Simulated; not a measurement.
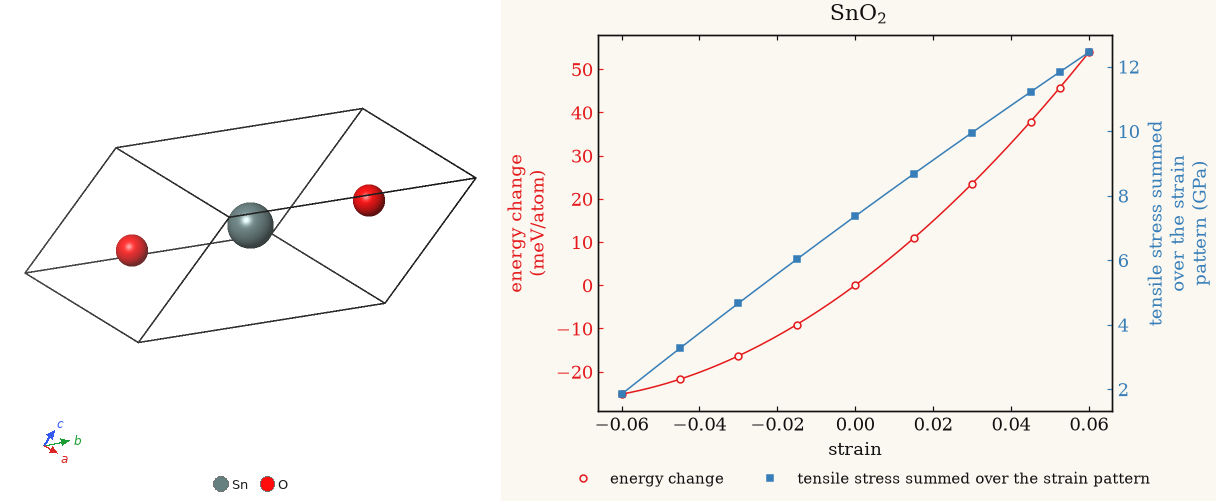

Caption: Energy change and tensile stress summed over the strain pattern against strain for SnO₂, space group R-3m (No. 166). The cell is drawn beside the plot.

The energy falls towards negative values, so the start isn't a stationary minimum along this path. The energy change rises from −25.20 meV/atom at strain −0.0600 to 53.92 meV/atom at 0.0600. The tensile stress summed over the strain pattern rises from 1.8 GPa at strain −0.0600 to 12.4 GPa at 0.0600. The slope of stress against strain at the start, which at zero pressure is the clamped-ion constant C33, is 88.2 GPa.

Calculation: homogeneous strain of a crystal along one Voigt pattern with engineering shear, fractional coordinates fixed, by plane-wave density functional theory with PAW datasets, free energies less that of the undisturbed cell; scalar-relativistic. Level: LDA, no spin polarisation.

| setting | value |
| --- | --- |
| wave cutoff | 420 eV |
| k mesh | 12×12×12 |
| occupations | Gaussian |
| smearing width | 0.05 eV |
| k shift | (0, 0, 0) (mesh steps) |
| start | as given |
| strain pattern | (0, 0, 1, 0, 0, 0) (xx yy zz yz xz xy with engineering shear) |

Structure:
```xyz
3
Lattice="1.6171 0.9336 4.8006 -1.6171 0.9336 4.8006 0.0000 -1.8673 4.8006" Properties=species:S:1:pos:R:3 pbc="T T T"
Sn    0.0000    0.0000    7.2009
O     0.0000    0.0000    3.4157
O     0.0000    0.0000   10.9861
```

Limits of the calculation: reference crystal is not relaxed.

Timing: 10 of the runs behind this (LDA single point; inputs of 3 atoms) took 15 to 22 s of wall time each (median 17 s), on one thread of Intel Xeon at 2.5 GHz (Skylake/Cascade Lake). Launch command: `dft run input.yaml --threads 1 --pin off --max-ram 2560MiB --backend cpu --events-out ev --progress --plain --runs-dir out`. The hosts were shared with other jobs. The program was a development build.
